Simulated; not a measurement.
# Band-structure calculation, with input and output: TiOF$_{2}$ (part 2 of 2)

The same run, continued: TiOF$_{2}$ (8 atoms in the cell); DFT, HSE06, plane waves, PAW, no spin polarisation; cutoff 420 eV, 4×4×2 k-mesh, fixed occupations. The structure derives from a Materials Project entry. The geometry comes from this level: r2SCAN.

Output, continued:
```
  k-point 0: bands = ["-59.0900", "-59.0882", "-33.8814", "-33.8380", "-33.8380", "-33.7415", "-33.4495", "-33.4495", "-23.3732", "-23.3362", "-22.6749", "-22.1391", "-15.2721", "-15.2650", "-4.7720", "-3.3507", "-3.3228", "-3.3228", "-2.6122", "-2.5549", "-2.5549", "-2.3143", "-2.3143", "-1.9789", "-1.7068", "-1.7068", "1.6697", "1.6697", "1.7623", "2.0357", "2.2231", "2.2231", "5.6857", "5.6975", "5.6975", "5.7118", "6.7038", "6.7038"]
  k-point 1: bands = ["-59.0891", "-59.0891", "-33.8380", "-33.8380", "-33.8123", "-33.8123", "-33.4495", "-33.4495", "-23.3500", "-23.3500", "-22.4166", "-22.4166", "-15.2680", "-15.2680", "-4.0013", "-4.0013", "-3.3282", "-3.3282", "-2.6188", "-2.6188", "-2.4140", "-2.4140", "-2.0067", "-2.0067", "-1.9604", "-1.9604", "1.6570", "1.6570", "1.8560", "1.8560", "2.2196", "2.2196", "5.6987", "5.6987", "6.2031", "6.2031", "6.2153", "6.2153"]
  k-point 2: bands = ["-59.0887", "-59.0867", "-33.9551", "-33.8777", "-33.8341", "-33.7381", "-33.4968", "-33.4469", "-23.3474", "-22.9497", "-22.6632", "-22.1329", "-15.2568", "-14.7962", "-4.7644", "-4.4678", "-3.4824", "-3.2774", "-3.1328", "-2.7106", "-2.6619", "-2.2998", "-2.2303", "-1.8990", "-1.8045", "-1.7622", "-0.4581", "1.2405", "1.3955", "1.5610", "1.8646", "1.9307", "5.7167", "6.3275", "6.5954", "6.7167", "7.0750", "7.3576"]
  k-point 11: bands = ["-59.0835", "-59.0835", "-34.0593", "-34.0593", "-33.7982", "-33.7982", "-33.5383", "-33.5383", "-22.4881", "-22.4881", "-22.4050", "-22.4050", "-14.2124", "-14.2124", "-5.5266", "-5.5266", "-3.8164", "-3.8164", "-3.6490", "-3.6490", "-3.6242", "-3.6242", "-2.6351", "-2.6351", "-2.2903", "-2.2903", "-1.4320", "-1.4320", "1.1978", "1.1978", "1.6976", "1.6976", "7.2759", "7.2759", "8.3316", "8.3316", "8.5496", "8.5496"]
```

File rho_z.tsv:
```
# z_ang	rho[e/angstrom^3]
# format = dft-planar-average/11
# lattice	3.764760359	0.000000000	0.000000000
# lattice	0.000000000	3.764760359	0.000000000
# lattice	0.000000000	0.000000000	7.799464321
# sites	8
# site	22	0.000000000	0.000000000	0.000000000
# site	22	0.000000000	0.000000000	3.899732160
# site	8	1.882380179	0.000000000	0.000000000
# site	8	0.000000000	1.882380179	3.899732160
# site	9	1.882380179	0.000000000	3.899732160
# site	9	0.000000000	1.882380179	0.000000000
# site	9	0.000000000	0.000000000	1.949866080
# site	9	0.000000000	0.000000000	5.849598241
0.000000	1.861845e0
0.144435	1.717078e0
0.288869	1.338525e0
0.433304	8.787458e-1
0.577738	5.016029e-1
0.722173	2.707753e-1
0.866607	1.568657e-1
1.011042	1.117443e-1
1.155476	1.068264e-1
1.299911	1.363717e-1
1.444345	2.100423e-1
1.588780	3.394984e-1
1.733214	4.994862e-1
1.877649	6.173307e-1
2.022083	6.173307e-1
2.166518	4.994862e-1
2.310952	3.394984e-1
2.455387	2.100423e-1
2.599821	1.363717e-1
2.744256	1.068264e-1
2.888690	1.117443e-1
3.033125	1.568657e-1
3.177560	2.707753e-1
3.321994	5.016029e-1
3.466429	8.787458e-1
3.610863	1.338525e0
3.755298	1.717078e0
3.899732	1.861845e0
4.044167	1.717078e0
4.188601	1.338525e0
4.333036	8.787458e-1
4.477470	5.016029e-1
4.621905	2.707753e-1
4.766339	1.568657e-1
4.910774	1.117443e-1
5.055208	1.068264e-1
5.199643	1.363717e-1
5.344077	2.100423e-1
5.488512	3.394984e-1
5.632946	4.994862e-1
5.777381	6.173307e-1
5.921816	6.173307e-1
6.066250	4.994862e-1
6.210685	3.394984e-1
6.355119	2.100423e-1
6.499554	1.363717e-1
6.643988	1.068264e-1
6.788423	1.117443e-1
6.932857	1.568657e-1
7.077292	2.707753e-1
7.221726	5.016029e-1
7.366161	8.787458e-1
7.510595	1.338525e0
7.655030	1.717078e0
```

File v_z.tsv:
```
# z_ang	v_es[eV]	v_tot[eV]
# format = dft-planar-average/11
# xc	hse06
# density_cutoff_ev	1680
# datasets	Ti=:simpson_from_first_knot:soft:fock:shift=0	O=:simpson_from_first_knot:soft:fock:shift=0	F=:simpson_from_first_knot:soft:fock:shift=0
# lattice	3.764760359	0.000000000	0.000000000
# lattice	0.000000000	3.764760359	0.000000000
# lattice	0.000000000	0.000000000	7.799464321
# sites	8
# site	22	0.000000000	0.000000000	0.000000000
# site	22	0.000000000	0.000000000	3.899732160
# site	8	1.882380179	0.000000000	0.000000000
# site	8	0.000000000	1.882380179	3.899732160
# site	9	1.882380179	0.000000000	3.899732160
# site	9	0.000000000	1.882380179	0.000000000
# site	9	0.000000000	0.000000000	1.949866080
# site	9	0.000000000	0.000000000	5.849598241
0.000000	-8.213679e0	-1.968096e1
0.144435	-7.537272e0	-1.879738e1
0.288869	-5.483203e0	-1.620416e1
0.433304	-2.456743e0	-1.224453e1
0.577738	1.222855e0	-7.395601e0
0.722173	4.362708e0	-2.915090e0
0.866607	6.244216e0	-7.102687e-2
1.011042	7.520863e0	1.753046e0
1.155476	8.357899e0	3.028428e0
1.299911	8.559545e0	3.297561e0
1.444345	7.924534e0	2.582634e0
1.588780	7.085809e0	1.578400e0
1.733214	6.378524e0	7.303126e-1
1.877649	6.019831e0	2.621156e-1
2.022083	6.019831e0	2.621156e-1
2.166518	6.378524e0	7.303126e-1
2.310952	7.085809e0	1.578400e0
2.455387	7.924534e0	2.582634e0
2.599821	8.559545e0	3.297561e0
2.744256	8.357899e0	3.028428e0
2.888690	7.520863e0	1.753046e0
3.033125	6.244216e0	-7.102687e-2
3.177560	4.362708e0	-2.915090e0
3.321994	1.222855e0	-7.395601e0
3.466429	-2.456743e0	-1.224453e1
3.610863	-5.483203e0	-1.620416e1
3.755298	-7.537272e0	-1.879738e1
3.899732	-8.213679e0	-1.968096e1
4.044167	-7.537272e0	-1.879738e1
4.188601	-5.483203e0	-1.620416e1
4.333036	-2.456743e0	-1.224453e1
4.477470	1.222855e0	-7.395601e0
4.621905	4.362708e0	-2.915090e0
4.766339	6.244216e0	-7.102687e-2
4.910774	7.520863e0	1.753046e0
5.055208	8.357899e0	3.028428e0
5.199643	8.559545e0	3.297561e0
5.344077	7.924534e0	2.582634e0
5.488512	7.085809e0	1.578400e0
5.632946	6.378524e0	7.303126e-1
5.777381	6.019831e0	2.621156e-1
5.921816	6.019831e0	2.621156e-1
6.066250	6.378524e0	7.303126e-1
6.210685	7.085809e0	1.578400e0
6.355119	7.924534e0	2.582634e0
6.499554	8.559545e0	3.297561e0
6.643988	8.357899e0	3.028428e0
6.788423	7.520863e0	1.753046e0
6.932857	6.244216e0	-7.102687e-2
7.077292	4.362708e0	-2.915090e0
7.221726	1.222855e0	-7.395601e0
7.366161	-2.456743e0	-1.224453e1
7.510595	-5.483203e0	-1.620416e1
7.655030	-7.537272e0	-1.879738e1
```

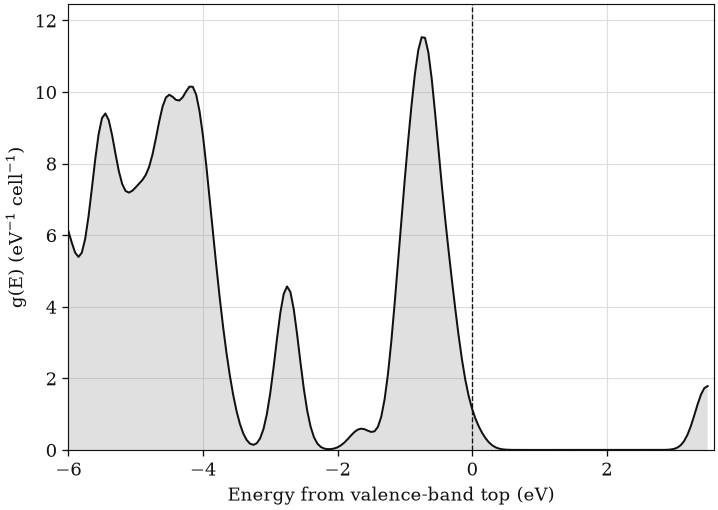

**Figure 1.** Density of states (the curve is built from the levels of the k mesh with Gaussians 0.4 eV wide, which also blur the band edges), with energies from the valence-band top. There is a gap of 3.46 eV on the k-point mesh. Small ripples come from the finite k-point mesh.

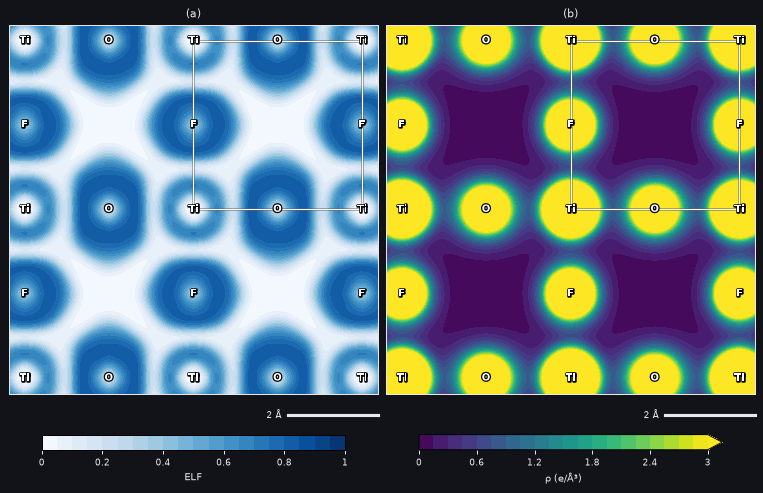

**Figure 2.** (a) ELF; (b) valence charge density (pseudo) on the (001) plane of the conventional cell. The section cuts through Ti, O and F sites. Ti–O (1.88 Å): the density is about 0.87 e/Å³ at the midpoint; the ELF is about 0.25 at the midpoint. Ti–F (1.88 Å): ρ at the midpoint is about 0.73 e/Å³; the ELF peaks at about 0.80 in the valence shell of F, 0.6 Å from its nucleus, and drops to about 0.15 between the two atoms. Away from the nuclei the density in this plane falls to 0.02 e/Å³ at its lowest. The strong features right at Ti lie inside the PAW spheres (semicore, d or f shells) and say nothing about bonding. The plotted fields are those of the smooth pseudo-waves, so they aren't physical inside the PAW spheres.

This output came from the following input.

The input:
```yaml
crystal:
  lattice:
    - [3.7647603589, 0.0, 0.0]
    - [0.0, 3.7647603589, 0.0]
    - [0.0, 0.0, 7.7994643207]
  atoms:
    - { symbol: Ti, position: [0.0, 0.0, 0.0] }
    - { symbol: Ti, position: [0.0, 0.0, 0.5] }
    - { symbol: O, position: [0.5, 0.0, 0.0] }
    - { symbol: O, position: [0.0, 0.5, 0.5] }
    - { symbol: F, position: [0.5, 0.0, 0.5] }
    - { symbol: F, position: [0.0, 0.5, 0.0] }
    - { symbol: F, position: [0.0, 0.0, 0.25] }
    - { symbol: F, position: [0.0, 0.0, 0.75] }
kpoints:
  mp_grid: { grid: [4, 4, 2] }
  band_path:
    path:
      - [0.0, 0.0, 0.0]
      - [0.0, 0.5, 0.0]
      - [0.5, 0.5, 0.0]
      - [0.0, 0.0, 0.5]
      - [0.0, 0.5, 0.5]
      - [0.5, 0.5, 0.5]
    npoints: 1
hamiltonian:
  xc: hse06
scf:
  occupations: { method: fixed }
  n_extra_bands: 6
output:
  forces: true
  stress: true
  eigenvalues: true
  write_density: true
  write_potential: true
  elf: true
  volumetric_format: npy
```

Run as:
```bash
dft run input.yaml --threads 4 --pin off --max-ram 5529MiB --backend cpu --events-out ev --progress --plain --runs-dir out
```

Key numbers:

```tsv
quantity	value
outcome	converged
space group (tolerance 0.01 Å)	P4₂/mmc (131)
electrons treated	64
free energy	−9374.9370 eV
Fermi energy	2.223 eV
gap on the k-point mesh	3.46 eV
pressure	−1.31 GPa
largest force (length of the vector)	under 0.001 eV/Å
hardware	4 threads of Arm Neoverse V2, 24 GiB of memory available, shared host
wall time	30 s (CPU time 1.8 min)
peak memory	1.4 GiB
```

Warnings of the run: the exchange loop's threshold is looser than advised for the stress; the SCF threshold is looser than advised for the printed stress.
